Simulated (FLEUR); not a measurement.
# NiO2 (P-3m1) in FLEUR: notebook, part 2 of 2

FLEUR MaX-R8.1 (later development tree). Earlier steps stand in the parts before.

### 10 Band structure, PBEsol, collinear spin, ferromagnetic start

Changes to inp.xml since step 8:

```diff
@@ -6,3 +6,3 @@
    <calculationSetup>
-      <cutoffs Kmax="5.44" Gmax="16.9" GmaxXC="16.9" numbands="0"/>
+      <cutoffs Kmax="5.27" Gmax="16.3" GmaxXC="16.3" numbands="0"/>
       <scfLoop itmax="60" minDistance="0.00001" maxIterBroyd="15" imix="Anderson" alpha="0.05" precondParam="0.0" spinf="2.0" sdNocoIR="T"/>
@@ -13,3 +13,3 @@
       <expertModes spex="0" secvar="F"/>
-      <geometryOptimization l_f="F" forcealpha="1.0" forcemix="BFGS" epsdisp="0.0005" epsforce="0.0002"/>
+      <geometryOptimization l_f="F" forcealpha="1.0" forcemix="BFGS" epsdisp="0.00001" epsforce="0.00001"/>
       <ldaU l_linMix="F" mixParam="0.05" spinf="1.0"/>
@@ -24,3 +24,3 @@
       <xi:include xmlns:xi="http://www.w3.org/2001/XInclude" href="sym.xml"> </xi:include>
-      <bulkLattice scale="1.0196128224">
+      <bulkLattice scale="1.0">
          <bravaisMatrix>
@@ -34,3 +34,3 @@
       <species name="Nickel (Ni1.000" element="Ni" atomicNumber="28">
-         <mtSphere radius="1.8" gridPoints="615" logIncrement="0.02"/>
+         <mtSphere radius="1.86" gridPoints="615" logIncrement="0.02"/>
          <atomicCutoffs lmax="8" lnonsphr="8"/>
@@ -50,3 +50,3 @@
       <species name="Oxygen (O)" element="O" atomicNumber="8">
-         <mtSphere radius="1.38" gridPoints="471" logIncrement="0.022"/>
+         <mtSphere radius="1.42" gridPoints="471" logIncrement="0.022"/>
          <atomicCutoffs lmax="8" lnonsphr="8"/>
```

crystal.txt

```
NiO2
&input cartesian=F /
2.7987818650  0.0000000000  0.0000000000
-1.3993909325  2.4238161948  0.0000000000
0.0000000000  0.0000000000  4.6182730000
1.8897261246
1.0 1.0 1.0

3
28 0.0000000000  0.0000000000  0.5000000000 : 1.000
8 0.3333333333  0.6666666667  0.2939610000
8 0.6666666667  0.3333333333  0.7060390000

&kpt div1=11 div2=11 div3=6 gamma=T /
```

inp.xml (bands)

```
<?xml version="1.0" encoding="UTF-8" standalone="no"?>
<fleurInput fleurInputVersion="0.39">
   <comment>
      NiO2                                                                                                
   </comment>
   <calculationSetup>
      <cutoffs Kmax="5.27" Gmax="16.3" GmaxXC="16.3" numbands="0"/>
      <scfLoop itmax="60" minDistance="0.00001" maxIterBroyd="15" imix="Anderson" alpha="0.05" precondParam="0.0" spinf="2.0" sdNocoIR="T"/>
      <coreElectrons ctail="T" frcor="F" kcrel="0" coretail_lmax="0"/>
      <xcFunctional name="PBEs" relativisticCorrections="F"/>
      <magnetism jspins="2"/>
      <soc l_soc="F" theta="0.0" phi="0.0" spav="F"/>
      <expertModes spex="0" secvar="F"/>
      <geometryOptimization l_f="F" forcealpha="1.0" forcemix="BFGS" epsdisp="0.00001" epsforce="0.00001"/>
      <ldaU l_linMix="F" mixParam="0.05" spinf="1.0"/>
   </calculationSetup>
   <cell>
      <bzIntegration valenceElectrons="30.0" mode="hist" fermiSmearingEnergy="0.00183747">
         <kPointListSelection listName="path-1"/>
         <!-- k-points included here -->
         <xi:include xmlns:xi="http://www.w3.org/2001/XInclude" href="kpts.xml"> </xi:include>
      </bzIntegration>
      <!-- symmetry operations included here -->
      <xi:include xmlns:xi="http://www.w3.org/2001/XInclude" href="sym.xml"> </xi:include>
      <bulkLattice scale="1.0">
[... 32 lines left out ...]
         </electronConfig>
         <energyParameters s="2" p="2" d="3" f="4"/>
         <lo type="SCLO" l="0" n="2" eDeriv="2"/>
         <lo type="SCLO" l="1" n="2" eDeriv="2"/>
         <lo type="SCLO" l="2" n="3" eDeriv="2"/>
      </species>
   </atomSpecies>
   <atomGroups>
      <atomGroup species="Nickel (Ni1.000">
         <relPos label="                   1">.0000000000 .0000000000 1.000/2.000</relPos>
         <force calculate="T" relaxXYZ="TTT"/>
      </atomGroup>
      <atomGroup species="Oxygen (O)">
         <relPos label="                   2">1.000/3.000 -1.000/3.000 .2939610000</relPos>
         <relPos label="                   3">-1.000/3.000 1.000/3.000 -.2939610000</relPos>
         <force calculate="T" relaxXYZ="TTT"/>
      </atomGroup>
   </atomGroups>
   <output dos="F" band="T" slice="F">
      <checks vchk="F" cdinf="F"/>
      <bandDOS minEnergy="-.5*Htr" maxEnergy="0.5*Htr" sigma="0.015" storeEVData="T"/>
      <vacuumDOS vacdos="F" integ="F" star="F" nstars="0" locx1="0.0" locy1="0.0" locx2="0.0" locy2="0.0" nstm="0" tworkf="0.0"/>
      <unfoldingBand unfoldBand="F" supercellX="1" supercellY="1" supercellZ="1"/>
      <plotting iplot="0" polar="F">
         <plot TwoD="T" vec1="  1.0  0.0  0.0" vec2="  0.0  1.0  0.0" vec3="  0.0  0.0  1.0" zero="  0.0  0.0  0.0" file="plot"/>
      </plotting>
      <chargeDensitySlicing numkpt="0" minEigenval="0.0" maxEigenval="0.0" nnne="0" pallst="F"/>
      <specialOutput eonly="F"/>
      <moessbauerParams electricFieldGradient="T" isomerShift="T" coreHyperfine="T" valenceHyperfine="T"/>
      <magneticCircularDichroism mcd="F" energyLo="-10.0" energyUp="0.0"/>
   </output>
  <!-- We include the file relax.xml here to enable relaxations (see documentation) -->
  <xi:include xmlns:xi="http://www.w3.org/2001/XInclude" href="relax.xml"> <xi:fallback/> </xi:include>
</fleurInput>
```

Command:

```bash
> inpgen -f crystal.txt -profile fastHighL
> # inp.xml edited to the form shown
> fleur_MPI
> fleur_MPI   # second run, on inp.xml (bands)
```

Wall time 8.4 min (1 thread of Arm Neoverse V1, shared host); peak memory 0.1 GiB.

Results (log left out):

```
Free energy                                           : -45429.9902 eV
Band gap on the k mesh                                : 0.89 eV, indirect (least direct gap 1.15 eV)
Band gap along the path                               : 1.05 eV, indirect (least direct gap 1.34 eV)
Net moment                                            : 0.00 μB per cell
Valence electrons inside the program's atomic spheres : Ni 15.91; O 4.48 (radii Ni 1.86, O 1.42 bohr)
```

Levels at the corners of the path, in eV from the valence-band top:
Spin up:
```
point  band 11  band 12  band 13  band 14  band 15  band 16  band 17  band 18  band 19  band 20
    Γ    -2.12    -1.11    -1.11    -0.78    -0.42     2.17     2.17     7.54    10.88    14.78
    M    -2.81    -2.23    -1.71    -1.65    -1.01     1.56     2.12    12.30    13.18    13.94
    K    -3.51    -2.78    -1.80    -0.73    -0.73     1.29     1.29    13.84    14.71    14.71
    Γ    -2.12    -1.11    -1.11    -0.78    -0.42     2.17     2.17     7.54    10.88    14.78
    A    -2.12    -2.08    -1.14    -1.14    -0.12     2.22     2.22     9.64     9.77    13.98
    L    -2.72    -1.71    -1.68    -1.62    -1.09     1.57     2.04    11.58    12.72    14.73
    H    -3.42    -3.05    -1.78    -0.83    -0.83     1.58     1.58    13.49    14.62    15.54
    A    -2.12    -2.08    -1.14    -1.14    -0.12     2.22     2.22     9.64     9.77    13.98
    L    -2.72    -1.71    -1.68    -1.62    -1.09     1.57     2.04    11.58    12.72    14.73
    M    -2.81    -2.23    -1.71    -1.65    -1.01     1.56     2.12    12.30    13.18    13.94
    K    -3.51    -2.78    -1.80    -0.73    -0.73     1.29     1.29    13.84    14.71    14.71
    H    -3.42    -3.05    -1.78    -0.83    -0.83     1.58     1.58    13.49    14.62    15.54
```
Spin down:
```
point  band 11  band 12  band 13  band 14  band 15  band 16  band 17  band 18  band 19  band 20
    Γ    -2.12    -1.11    -1.11    -0.78    -0.42     2.17     2.17     7.54    10.88    14.78
    M    -2.81    -2.23    -1.71    -1.65    -1.01     1.56     2.12    12.30    13.18    13.94
    K    -3.51    -2.78    -1.80    -0.73    -0.73     1.29     1.29    13.84    14.71    14.71
    Γ    -2.12    -1.11    -1.11    -0.78    -0.42     2.17     2.17     7.54    10.88    14.78
    A    -2.12    -2.08    -1.14    -1.14    -0.12     2.22     2.22     9.64     9.77    13.98
    L    -2.72    -1.71    -1.68    -1.62    -1.09     1.57     2.04    11.58    12.72    14.73
    H    -3.42    -3.05    -1.78    -0.83    -0.83     1.58     1.58    13.49    14.62    15.54
    A    -2.12    -2.08    -1.14    -1.14    -0.12     2.22     2.22     9.64     9.77    13.98
    L    -2.72    -1.71    -1.68    -1.62    -1.09     1.57     2.04    11.58    12.72    14.73
    M    -2.81    -2.23    -1.71    -1.65    -1.01     1.56     2.12    12.30    13.18    13.94
    K    -3.51    -2.78    -1.80    -0.73    -0.73     1.29     1.29    13.84    14.71    14.71
    H    -3.42    -3.05    -1.78    -0.83    -0.83     1.58     1.58    13.49    14.62    15.54
```

Core levels (eV from the Fermi level):
```tsv
atom	levels
1 Ni	1s1/2 -8195.6, 2s1/2 -973.8, 2p1/2 -848.9, 2p3/2 -831.4
2 O	1s1/2 -504.0
3 O	1s1/2 -504.0
```

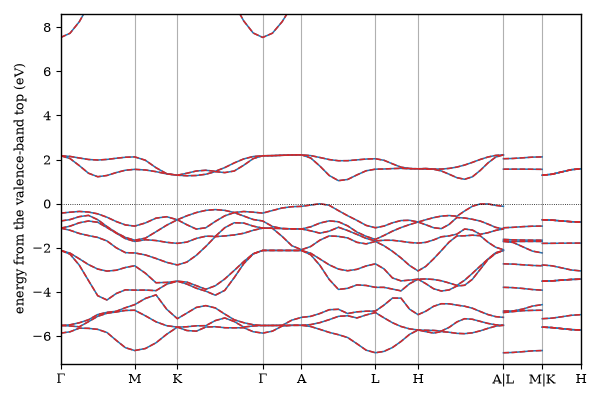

Bands along the path; spin up solid blue, spin down dashed red. Deeper bands lie below the picture.

Expect the measured gap to be larger: semilocal functionals such as PBEsol lack the derivative discontinuity.
